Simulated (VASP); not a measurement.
**Optical-spectrum calculation of AlP (part 3 of 3)**

The same run, continued: AlP (F-43m, 2 atoms in the cell); Kohn-Sham DFT of a periodic cell, PBEsol, VASP PAW PBE potentials, recommended, no spin polarisation (VASP 6.6.1); cutoff 520 eV, 8×8×8 k-mesh, Gaussian smearing of 0.1 eV. The structure derives from an entry of the Crystallography Open Database. It belongs to a series of runs on one base structure; here: volume scaled by 1.25.

Parts of OUTCAR, continued:
```
  frequency dependent IMAGINARY DIELECTRIC FUNCTION (independent particle, no local field effects) current-current
     E(ev)      X         Y         Z        XY        YZ        ZX
  --------------------------------------------------------------------------------------------------------------
     0.00000    26.57133    26.57133    26.57133    -0.00000    -0.00000     0.00000
     0.71760     2.95023     2.95023     2.95023    -0.00000    -0.00000     0.00000
     1.43520     4.13963     4.13963     4.13963    -0.00000    -0.00000     0.00000
     2.15279     3.78108     3.78108     3.78108    -0.00000    -0.00000    -0.00000
     2.87039     7.02598     7.02598     7.02598    -0.00000    -0.00000    -0.00000
     3.58799    21.58315    21.58315    21.58315     0.00000     0.00000     0.00000
     4.30559    11.26657    11.26657    11.26657     0.00000     0.00000     0.00000
     5.02318    14.37717    14.37717    14.37717     0.00000     0.00000    -0.00000
     5.74078     5.04877     5.04877     5.04877    -0.00000    -0.00000     0.00000
     6.45838     4.38611     4.38611     4.38611    -0.00000     0.00000    -0.00000
     7.17598     3.07183     3.07183     3.07183     0.00000    -0.00000     0.00000
     7.89357     2.20356     2.20356     2.20356     0.00000     0.00000    -0.00000
     8.61117     1.12607     1.12607     1.12607    -0.00000    -0.00000    -0.00000
     9.32877     1.29366     1.29366     1.29366    -0.00000     0.00000     0.00000
    10.04637     0.54468     0.54468     0.54468     0.00000     0.00000    -0.00000
    10.76396     0.58668     0.58668     0.58668     0.00000    -0.00000     0.00000
    11.48156     0.44245     0.44245     0.44245     0.00000    -0.00000     0.00000
    12.19916     0.39895     0.39895     0.39895     0.00000     0.00000     0.00000
    12.91676     0.32707     0.32707     0.32707     0.00000     0.00000    -0.00000
    13.63435     0.32207     0.32207     0.32207     0.00000     0.00000    -0.00000
    14.35195     0.21976     0.21976     0.21976     0.00000    -0.00000    -0.00000
    15.06955     0.16982     0.16982     0.16982     0.00000     0.00000    -0.00000
    15.78715     0.19384     0.19384     0.19384     0.00000     0.00000    -0.00000
    16.50474     0.11759     0.11759     0.11759     0.00000     0.00000    -0.00000
    17.22234     0.09121     0.09121     0.09121     0.00000     0.00000     0.00000
    17.93994     0.09244     0.09244     0.09244     0.00000     0.00000     0.00000
    18.65754     0.09306     0.09306     0.09306    -0.00000     0.00000    -0.00000
    19.37514     0.07877     0.07877     0.07877     0.00000     0.00000    -0.00000
    20.09273     0.05105     0.05105     0.05105     0.00000     0.00000     0.00000
    20.81033     0.04964     0.04964     0.04964    -0.00000     0.00000     0.00000
    21.52793     0.05122     0.05122     0.05122     0.00000     0.00000     0.00000
    22.24553     0.03770     0.03770     0.03770    -0.00000     0.00000    -0.00000
    22.96312     0.02678     0.02678     0.02678     0.00000     0.00000    -0.00000
    23.68072     0.02512     0.02512     0.02512     0.00000     0.00000    -0.00000
    24.39832     0.02455     0.02455     0.02455     0.00000     0.00000    -0.00000
    25.11592     0.01446     0.01446     0.01446    -0.00000     0.00000    -0.00000
    25.83351     0.01728     0.01728     0.01728     0.00000     0.00000    -0.00000
    26.55111     0.01443     0.01443     0.01443     0.00000     0.00000    -0.00000
    27.26871     0.01670     0.01670     0.01670     0.00000     0.00000     0.00000
    27.98631     0.01404     0.01404     0.01404     0.00000     0.00000    -0.00000
    28.70390     0.01190     0.01190     0.01190     0.00000     0.00000    -0.00000
    29.42150     0.01072     0.01072     0.01072    -0.00000     0.00000    -0.00000
    30.13910     0.01090     0.01090     0.01090     0.00000     0.00000    -0.00000
    30.85670     0.01028     0.01028     0.01028     0.00000     0.00000     0.00000
    31.57429     0.00929     0.00929     0.00929     0.00000     0.00000    -0.00000
    32.29189     0.00748     0.00748     0.00748     0.00000     0.00000    -0.00000
    33.00949     0.00926     0.00926     0.00926     0.00000     0.00000     0.00000
    33.72709     0.01137     0.01137     0.01137     0.00000     0.00000     0.00000
    34.44468     0.01037     0.01037     0.01037    -0.00000     0.00000    -0.00000
    35.16228     0.01199     0.01199     0.01199    -0.00000     0.00000    -0.00000
    35.87988     0.01010     0.01010     0.01010     0.00000     0.00000    -0.00000
    36.59748     0.00748     0.00748     0.00748     0.00000     0.00000     0.00000
    37.31508     0.00892     0.00892     0.00892     0.00000     0.00000     0.00000
    38.03267     0.00587     0.00587     0.00587    -0.00000     0.00000    -0.00000
    38.75027     0.00570     0.00570     0.00570     0.00000     0.00000     0.00000
    39.46787     0.00706     0.00706     0.00706    -0.00000     0.00000    -0.00000
    40.18547     0.00668     0.00668     0.00668    -0.00000     0.00000    -0.00000
    40.90306     0.00564     0.00564     0.00564    -0.00000     0.00000    -0.00000
    41.62066     0.00708     0.00708     0.00708     0.00000     0.00000    -0.00000
    42.33826     0.00724     0.00724     0.00724    -0.00000     0.00000     0.00000
    43.05586     0.00571     0.00571     0.00571     0.00000     0.00000    -0.00000
    43.77345     0.00616     0.00616     0.00616    -0.00000     0.00000    -0.00000
    44.49105     0.00727     0.00727     0.00727     0.00000    -0.00000    -0.00000
    45.20865     0.00577     0.00577     0.00577     0.00000     0.00000    -0.00000
    45.92625     0.00405     0.00405     0.00405     0.00000    -0.00000    -0.00000
    46.64384     0.00538     0.00538     0.00538     0.00000     0.00000    -0.00000
    47.36144     0.00495     0.00495     0.00495     0.00000     0.00000     0.00000
    48.07904     0.00435     0.00435     0.00435     0.00000     0.00000     0.00000
    48.79664     0.00412     0.00412     0.00412     0.00000     0.00000    -0.00000
    49.51423     0.00321     0.00321     0.00321     0.00000     0.00000     0.00000
    50.23183     0.00461     0.00461     0.00461     0.00000     0.00000    -0.00000
    50.94943     0.00262     0.00262     0.00262     0.00000     0.00000     0.00000
    51.66703     0.00336     0.00336     0.00336     0.00000     0.00000     0.00000
    52.38462     0.00184     0.00184     0.00184    -0.00000    -0.00000     0.00000
    53.10222     0.00117     0.00117     0.00117    -0.00000     0.00000     0.00000
    53.81982     0.00222     0.00222     0.00222     0.00000    -0.00000    -0.00000
    54.53742     0.00146     0.00146     0.00146     0.00000     0.00000    -0.00000
    55.25502     0.00164     0.00164     0.00164    -0.00000     0.00000    -0.00000
    55.97261     0.00121     0.00121     0.00121    -0.00000     0.00000     0.00000
    56.69021     0.00179     0.00179     0.00179    -0.00000     0.00000     0.00000
    57.40781     0.00129     0.00129     0.00129    -0.00000    -0.00000    -0.00000
    58.12541     0.00034     0.00034     0.00034    -0.00000     0.00000    -0.00000
    58.84300     0.00011     0.00011     0.00011    -0.00000     0.00000    -0.00000
    59.56060     0.00004     0.00004     0.00004    -0.00000     0.00000    -0.00000
    60.27820     0.00003     0.00003     0.00003    -0.00000     0.00000    -0.00000
    60.99580     0.00002     0.00002     0.00002    -0.00000     0.00000    -0.00000
    61.71339     0.00002     0.00002     0.00002    -0.00000     0.00000    -0.00000
    62.43099     0.00001     0.00001     0.00001    -0.00000     0.00000    -0.00000
    63.14859     0.00001     0.00001     0.00001    -0.00000     0.00000    -0.00000
    63.86619     0.00001     0.00001     0.00001    -0.00000     0.00000    -0.00000
    64.58378     0.00001     0.00001     0.00001    -0.00000     0.00000    -0.00000
    65.30138     0.00001     0.00001     0.00001     0.00000     0.00000    -0.00000
    66.01898     0.00001     0.00001     0.00001     0.00000     0.00000    -0.00000
    66.73658     0.00001     0.00001     0.00001     0.00000     0.00000    -0.00000
    67.45417     0.00001     0.00001     0.00001     0.00000     0.00000    -0.00000
    68.17177     0.00001     0.00001     0.00001     0.00000     0.00000    -0.00000
    68.88937     0.00000     0.00000     0.00000     0.00000     0.00000    -0.00000
    69.60697     0.00000     0.00000     0.00000     0.00000     0.00000    -0.00000
    70.32456     0.00000     0.00000     0.00000     0.00000     0.00000    -0.00000
    71.04216     0.00000     0.00000     0.00000     0.00000     0.00000    -0.00000

  frequency dependent      REAL DIELECTRIC FUNCTION (independent particle, no local field effects) current-current
     E(ev)        X           Y           Z          XY          YZ          ZX
  --------------------------------------------------------------------------------------------------------------
     0.00000    10.49422    10.49422    10.49422     0.00000     0.00000    -0.00000
     0.71760    10.97690    10.97690    10.97690     0.00000     0.00000    -0.00000
     1.43520    12.08267    12.08267    12.08267     0.00000     0.00000    -0.00000
     2.15279    16.48203    16.48203    16.48203     0.00000     0.00000    -0.00000
     2.87039    11.26949    11.26949    11.26949     0.00000     0.00000     0.00000
     3.58799    13.15985    13.15985    13.15985     0.00000     0.00000     0.00000
     4.30559    -0.12311    -0.12311    -0.12311    -0.00000     0.00000    -0.00000
     5.02318    -0.42075    -0.42075    -0.42075     0.00000     0.00000     0.00000
     5.74078    -5.70996    -5.70996    -5.70996    -0.00000    -0.00000    -0.00000
     6.45838    -5.36442    -5.36442    -5.36442     0.00000    -0.00000     0.00000
     7.17598    -2.51895    -2.51895    -2.51895     0.00000     0.00000    -0.00000
     7.89357    -3.25804    -3.25804    -3.25804    -0.00000    -0.00000    -0.00000
     8.61117    -2.77019    -2.77019    -2.77019    -0.00000    -0.00000    -0.00000
     9.32877    -1.57992    -1.57992    -1.57992    -0.00000    -0.00000    -0.00000
    10.04637    -1.60878    -1.60878    -1.60878    -0.00000    -0.00000    -0.00000
    10.76396    -1.17751    -1.17751    -1.17751    -0.00000     0.00000    -0.00000
    11.48156    -0.63076    -0.63076    -0.63076     0.00000     0.00000     0.00000
    12.19916    -0.45840    -0.45840    -0.45840    -0.00000     0.00000    -0.00000
    12.91676    -0.34576    -0.34576    -0.34576    -0.00000    -0.00000    -0.00000
    13.63435    -0.20508    -0.20508    -0.20508    -0.00000    -0.00000    -0.00000
    14.35195    -0.14968    -0.14968    -0.14968    -0.00000     0.00000    -0.00000
    15.06955     0.00940     0.00940     0.00940    -0.00000     0.00000    -0.00000
    15.78715     0.11835     0.11835     0.11835    -0.00000     0.00000    -0.00000
    16.50474     0.16511     0.16511     0.16511    -0.00000    -0.00000    -0.00000
    17.22234     0.20824     0.20824     0.20824    -0.00000    -0.00000    -0.00000
    17.93994     0.31319     0.31319     0.31319    -0.00000    -0.00000    -0.00000
    18.65754     0.37098     0.37098     0.37098    -0.00000     0.00000    -0.00000
    19.37514     0.39963     0.39963     0.39963    -0.00000    -0.00000    -0.00000
    20.09273     0.43956     0.43956     0.43956    -0.00000    -0.00000    -0.00000
    20.81033     0.48829     0.48829     0.48829    -0.00000    -0.00000    -0.00000
    21.52793     0.51816     0.51816     0.51816    -0.00000    -0.00000    -0.00000
    22.24553     0.54812     0.54812     0.54812    -0.00000    -0.00000    -0.00000
    22.96312     0.58575     0.58575     0.58575    -0.00000    -0.00000    -0.00000
    23.68072     0.61088     0.61088     0.61088    -0.00000    -0.00000    -0.00000
    24.39832     0.62545     0.62545     0.62545    -0.00000    -0.00000    -0.00000
    25.11592     0.65562     0.65562     0.65562    -0.00000    -0.00000    -0.00000
    25.83351     0.67664     0.67664     0.67664    -0.00000    -0.00000    -0.00000
    26.55111     0.69719     0.69719     0.69719    -0.00000    -0.00000    -0.00000
    27.26871     0.71293     0.71293     0.71293    -0.00000    -0.00000    -0.00000
    27.98631     0.73023     0.73023     0.73023    -0.00000    -0.00000    -0.00000
    28.70390     0.74616     0.74616     0.74616    -0.00000    -0.00000    -0.00000
    29.42150     0.75856     0.75856     0.75856    -0.00000    -0.00000    -0.00000
    30.13910     0.76775     0.76775     0.76775    -0.00000    -0.00000    -0.00000
    30.85670     0.78392     0.78392     0.78392    -0.00000    -0.00000    -0.00000
    31.57429     0.78997     0.78997     0.78997    -0.00000    -0.00000    -0.00000
    32.29189     0.80307     0.80307     0.80307    -0.00000    -0.00000    -0.00000
    33.00949     0.81161     0.81161     0.81161    -0.00000    -0.00000    -0.00000
    33.72709     0.81933     0.81933     0.81933    -0.00000    -0.00000    -0.00000
    34.44468     0.82689     0.82689     0.82689    -0.00000    -0.00000    -0.00000
    35.16228     0.83218     0.83218     0.83218    -0.00000    -0.00000    -0.00000
    35.87988     0.83600     0.83600     0.83600    -0.00000    -0.00000    -0.00000
    36.59748     0.84392     0.84392     0.84392    -0.00000    -0.00000    -0.00000
    37.31508     0.85000     0.85000     0.85000    -0.00000    -0.00000    -0.00000
    38.03267     0.85597     0.85597     0.85597    -0.00000    -0.00000    -0.00000
    38.75027     0.86171     0.86171     0.86171    -0.00000    -0.00000    -0.00000
    39.46787     0.86743     0.86743     0.86743    -0.00000    -0.00000    -0.00000
    40.18547     0.87137     0.87137     0.87137    -0.00000    -0.00000    -0.00000
    40.90306     0.87706     0.87706     0.87706    -0.00000    -0.00000    -0.00000
    41.62066     0.88091     0.88091     0.88091    -0.00000    -0.00000    -0.00000
    42.33826     0.88293     0.88293     0.88293    -0.00000    -0.00000    -0.00000
    43.05586     0.88762     0.88762     0.88762    -0.00000    -0.00000    -0.00000
    43.77345     0.89201     0.89201     0.89201    -0.00000    -0.00000    -0.00000
    44.49105     0.89404     0.89404     0.89404    -0.00000    -0.00000    -0.00000
    45.20865     0.89729     0.89729     0.89729    -0.00000    -0.00000    -0.00000
    45.92625     0.90066     0.90066     0.90066    -0.00000    -0.00000    -0.00000
    46.64384     0.90435     0.90435     0.90435    -0.00000    -0.00000    -0.00000
    47.36144     0.90610     0.90610     0.90610    -0.00000    -0.00000    -0.00000
    48.07904     0.90940     0.90940     0.90940    -0.00000    -0.00000    -0.00000
    48.79664     0.91140     0.91140     0.91140    -0.00000    -0.00000    -0.00000
    49.51423     0.91399     0.91399     0.91399    -0.00000    -0.00000    -0.00000
    50.23183     0.91630     0.91630     0.91630    -0.00000    -0.00000    -0.00000
    50.94943     0.91826     0.91826     0.91826    -0.00000    -0.00000    -0.00000
    51.66703     0.92058     0.92058     0.92058    -0.00000    -0.00000    -0.00000
    52.38462     0.92127     0.92127     0.92127    -0.00000    -0.00000    -0.00000
    53.10222     0.92496     0.92496     0.92496    -0.00000    -0.00000    -0.00000
    53.81982     0.92579     0.92579     0.92579    -0.00000    -0.00000    -0.00000
    54.53742     0.92923     0.92923     0.92923    -0.00000    -0.00000    -0.00000
    55.25502     0.93051     0.93051     0.93051    -0.00000    -0.00000    -0.00000
    55.97261     0.93234     0.93234     0.93234    -0.00000    -0.00000    -0.00000
    56.69021     0.93381     0.93381     0.93381    -0.00000    -0.00000    -0.00000
    57.40781     0.93461     0.93461     0.93461    -0.00000    -0.00000    -0.00000
    58.12541     0.93675     0.93675     0.93675    -0.00000    -0.00000    -0.00000
    58.84300     0.93863     0.93863     0.93863    -0.00000    -0.00000    -0.00000
    59.56060     0.94049     0.94049     0.94049    -0.00000    -0.00000    -0.00000
    60.27820     0.94211     0.94211     0.94211    -0.00000    -0.00000    -0.00000
    60.99580     0.94362     0.94362     0.94362    -0.00000    -0.00000    -0.00000
    61.71339     0.94505     0.94505     0.94505    -0.00000    -0.00000    -0.00000
    62.43099     0.94641     0.94641     0.94641    -0.00000    -0.00000    -0.00000
    63.14859     0.94771     0.94771     0.94771    -0.00000    -0.00000    -0.00000
    63.86619     0.94896     0.94896     0.94896    -0.00000    -0.00000    -0.00000
    64.58378     0.95015     0.95015     0.95015    -0.00000    -0.00000    -0.00000
    65.30138     0.95130     0.95130     0.95130    -0.00000    -0.00000    -0.00000
    66.01898     0.95241     0.95241     0.95241    -0.00000    -0.00000    -0.00000
    66.73658     0.95348     0.95348     0.95348    -0.00000    -0.00000    -0.00000
    67.45417     0.95450     0.95450     0.95450    -0.00000    -0.00000    -0.00000
    68.17177     0.95550     0.95550     0.95550    -0.00000    -0.00000    -0.00000
    68.88937     0.95646     0.95646     0.95646    -0.00000    -0.00000    -0.00000
    69.60697     0.95738     0.95738     0.95738    -0.00000    -0.00000    -0.00000
    70.32456     0.95828     0.95828     0.95828    -0.00000    -0.00000    -0.00000
    71.04216     0.95915     0.95915     0.95915    -0.00000    -0.00000    -0.00000
```

CONTCAR:
```
AlP
   1.00000000000000
     0.0000000000000000    2.9359558737999998    2.9359558737999998
     2.9359558737999998    0.0000000000000000    2.9359558737999998
     2.9359558737999998    2.9359558737999998    0.0000000000000000
  P               Al
     1     1
Direct
     0.7500000000000000    0.7500000000000000    0.7500000000000000
     0.0000000000000000    0.0000000000000000    0.0000000000000000

  0.00000000E+00  0.00000000E+00  0.00000000E+00
  0.00000000E+00  0.00000000E+00  0.00000000E+00
```

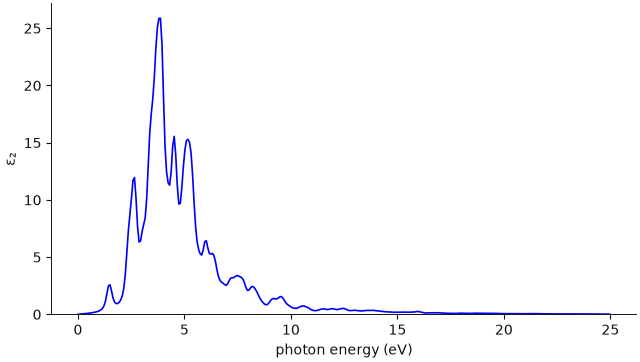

Imaginary part of the dielectric function (first component that the program prints). The highest peak, 25.9, lies at 3.88 eV.

The run was set up as follows.

INCAR:
```
ALGO = Fast
CSHIFT = 0.1
EDIFF = 1E-6
ENCUT = 520
GGA = PS
ISIF = 2
ISMEAR = 0
LASPH = T
LCHARG = F
LOPTICS = T
LREAL = F
LWAVE = F
NBANDS = 52
NEDOS = 1000
NELM = 60
PREC = Accurate
SIGMA = 0.1
```

KPOINTS:
```
k-points
0
Gamma
  8 8 8
```

POSCAR:
```
AlP
1.0
    0.0000000000      2.9359558738      2.9359558738
    2.9359558738      0.0000000000      2.9359558738
    2.9359558738      2.9359558738      0.0000000000
P Al
1 1
Cartesian
    4.4039338107      4.4039338107      4.4039338107
    0.0000000000      0.0000000000      0.0000000000
```

Launch command:
```bash
cat potpaw_PBE.64/P/POTCAR potpaw_PBE.64/Al/POTCAR > POTCAR
mpirun -np 1 vasp_std > vasp.out
```

Key numbers:

```csv
quantity,value
outcome,converged
space group (tolerance 0.01 Å),F-43m (216)
electrons treated,8
free energy,−10.5686 eV
Fermi energy of the self-consistent step,3.146 eV
gap on the k-point mesh,1.48 eV
pressure,−11.74 GPa
largest force (length of the vector),under 0.001 eV/Å
hardware,"1 thread of Intel Xeon (Sapphire Rapids), 256 GiB of memory available, shared host"
```

Remarks:

The cell is under a tension of 11.7 GPa at this level, so it is not at its volume of zero pressure.
